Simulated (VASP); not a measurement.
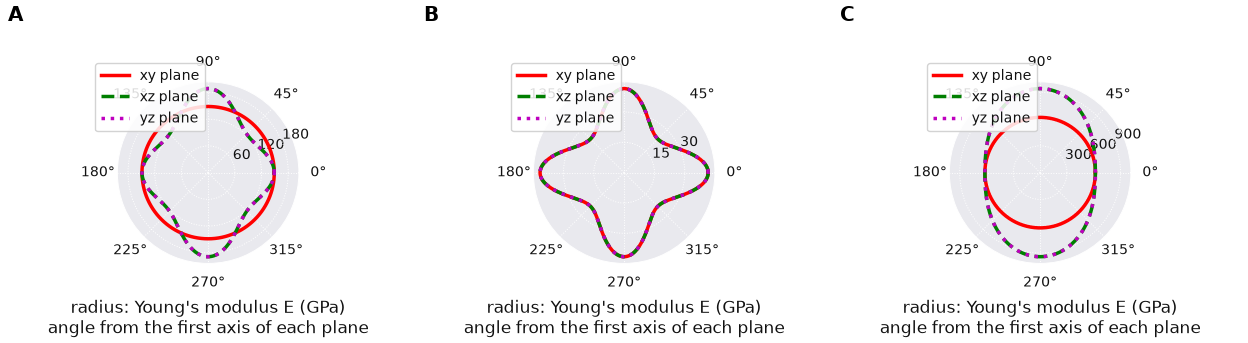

Each panel shows the Young's modulus as a function of direction in the xy, xz and yz planes for one of these solids: GaP, P6_3mc (No. 186), 19.6 Å³/atom; NaI, Fm-3m (No. 225), 30.7 Å³/atom; WC, P-6m2 (No. 187), 10.2 Å³/atom.

How it was computed, with VASP 6.6.1: plane-wave DFT, no spin polarisation; elastic constants in Voigt order on the axes of the given cell. Level: LDA.

Match the panels to the solids.

Answer. A is GaP (E along x, y, z: 149, 149, 189 GPa); B is NaI (E along x, y, z: 41.6, 41.6, 41.6 GPa); C is WC (E along x, y, z: 619, 619, 941 GPa).

Run times: 3 timed runs behind this (LDA elastic-constant; inputs of 2 to 4 atoms) needed 2 to 16 min of wall time each, on one MPI rank of various AMD EPYC and Intel Xeon processors. The hosts were shared, so the times are rough.
